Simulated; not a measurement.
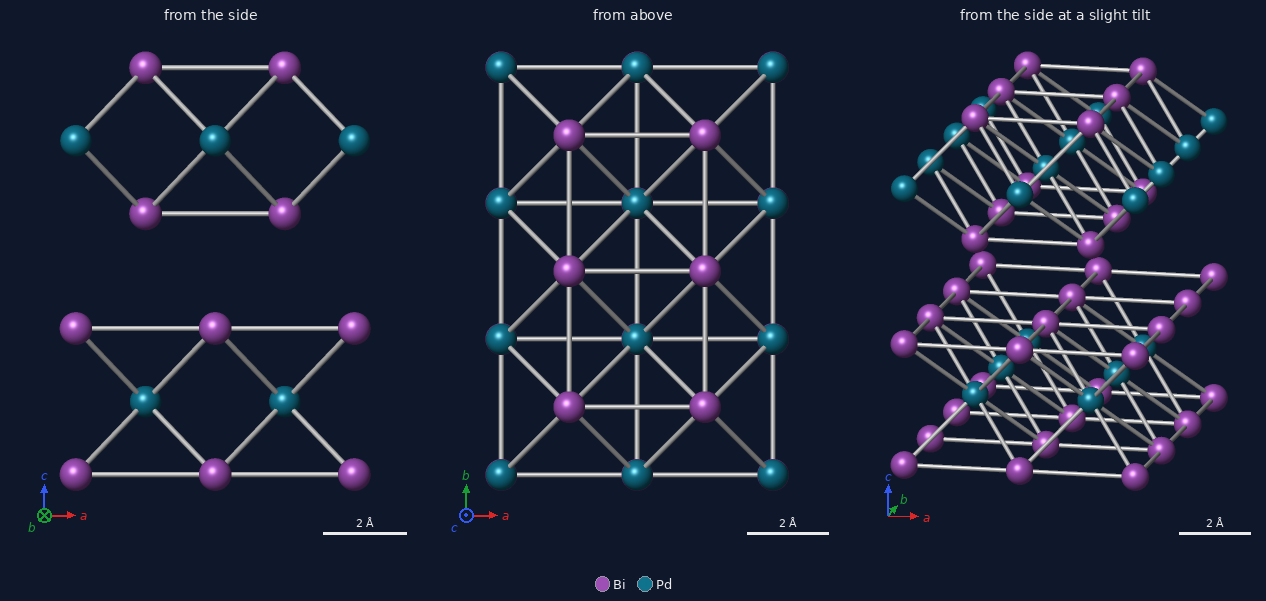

A ball-and-stick picture of a periodic slab, seen from the side, from above and from the side at a slight tilt. The surface normal points up in side views; the vacuum is left out. 2×3 cells are drawn in the plane, with atoms at the edges repeated.

The cell holds 4 Bi, 2 Pd. The slab was cut from bulk Bi2Pd (I4/mmm).

Q: Name the terminations.

A: The top face ends in Bi, the bottom face in Bi. The two faces are alike.

Q: What is its extent along the surface normal?

A: About 10 Å from the lowest to the highest atom.

Q: What is the order of the atomic planes, starting from the top?

A: Six planes: Bi / Pd / Bi / Bi / Pd / Bi.

Q: Name the surface by its Miller indices.

A: (0 0 1).

Level of theory and settings: unnamed code, DFT PBE+D3(BJ), scalar-relativistic, plane waves, PAW, E_cut = 420 eV, k-point mesh 10×10×1, Gaussian smearing of 0.1 eV, no spin polarisation.

Q: How much energy takes an electron from the Fermi level to the vacuum on each side?

A: 3.68 eV on both faces.

The model was built from a structure based on an entry of the Crystallography Open Database, from which, or from its relaxed cell, a slab was cut. The atoms were relaxed in a fixed cell with the program, DFT PBE+D3(BJ), scalar-relativistic, plane waves, PAW.

Run time: the PBE+D3(BJ) relaxation behind this (6 atoms in its input) took 79 s of wall time on 2 threads of Arm Neoverse V2, with a peak memory of 0.65 GiB. Command: `dft run input.yaml --threads 2 --pin off --max-ram 5632MiB --backend cpu --events-out ev --progress --plain --runs-dir out`. The host was shared, so the time is rough. The program was a development build.
